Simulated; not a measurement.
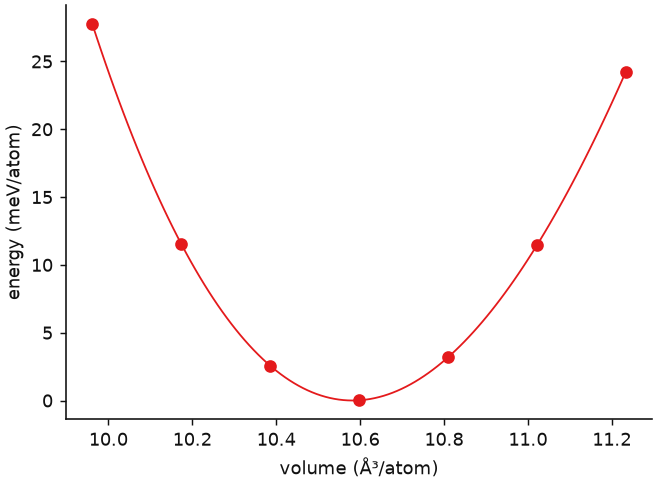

The picture above shows the energy against volume for Ni, space group Im-3m (No. 229).

Starting cell:
```cif
data_structure
_symmetry_space_group_name_H-M 'P 1'
_symmetry_Int_Tables_number 1
_cell_length_a 2.3967
_cell_length_b 2.3967
_cell_length_c 2.3967
_cell_angle_alpha 109.471
_cell_angle_beta 109.471
_cell_angle_gamma 109.471
_cell_volume 10.60
loop_
_atom_site_label
_atom_site_type_symbol
_atom_site_fract_x
_atom_site_fract_y
_atom_site_fract_z
_atom_site_occupancy
Ni1 Ni 0.00000 0.00000 0.00000 1
```

How it was computed, with an electronic-structure code: plane-wave DFT, collinear spins; energies at scaled volumes of the given cell, shape and fractions fixed, counted from the fit's minimum, third-order Birch-Murnaghan fit. Level: r2SCAN, collinear spin.

- k mesh: 13×13×13
- occupations: Fermi–Dirac
- smearing width: 0.05 eV
- potentials: built-in PAW
- wave cutoff: 500 eV
- density cutoff: 2000 eV

From this curve and the settings, what does the calculation give for the pressure at the same points?

The pressure falls from 15.19 GPa at volume 9.96 Å³/atom to −11.25 GPa at 11.23 Å³/atom, and changes sign near 10.58 Å³/atom.

| volume (Å³/atom) | pressure (GPa) |
| --- | --- |
| 9.96 | 15.19 |
| 10.17 | 9.41 |
| 10.39 | 4.26 |
| 10.60 | −0.32 |
| 10.81 | −4.40 |
| 11.02 | −8.03 |
| 11.23 | −11.25 |

Keep in mind: state may lie high.

Time and hardware: a run of the r2SCAN equation of state behind this needed 2.5 min of wall time on 2 threads of Intel Xeon at 2.5 GHz (Skylake/Cascade Lake). The host was shared, so the time is rough. The program was a development build.
